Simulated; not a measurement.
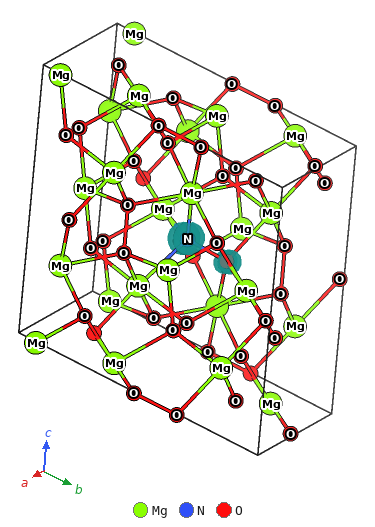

N on an oxygen site in MgO2 (48-site supercell, relaxed). Density of the Kohn–Sham states between −0.27 and −0.17 eV from the Fermi level (set midway between the highest filled and lowest empty level), scaled to one electron: teal surface at 0.15 1/Å³, in the supercell (defect at the centre) seen slightly off an axis.

Host space group Pa-3; k mesh 2×2×2, Gaussian smearing of 0.05 eV; spin-polarised. The host cell comes from a database of computed structures, not from a measurement. Periodic copies of the defect are only 8.4 Å apart, so its states may overlap. The defect started at one place with small seeded moments; other sites and spin states weren't tried.

The calculation used an electronic-structure code, DFT PBE, scalar-relativistic, plane waves, PAW.

Core electrons are frozen (PAW), so the fields are smoothed inside the atomic spheres.

Describe this state.

The state is localised: about 95 % of it stands above the even share that like atoms far from the site hold, and about 80 % lies on the two atoms within 1.7 Å of the site, out of 48. The largest shares are on the N atom at the site (60 %) and one O atom 1.4 Å from the site (25 %).
- Shares are sums over atomic cells sized by the Bader volumes.
- Projected on a minimal set of atomic orbitals, a measure other than the cells, its character is N 2p (65 %) and O 2p (35 %).
- The window holds 1 spin-orbital, filled, all of one spin.
- The perfect supercell's gap on this k mesh is 4.0 eV (semilocal functionals narrow gaps, and a coarse mesh can miss the band edges).

Run times: 2.2 min (state densities), 4.2 s (perfect supercell) and 3 min (neutral defect), on 4 threads of Arm Neoverse V1, on a shared host.
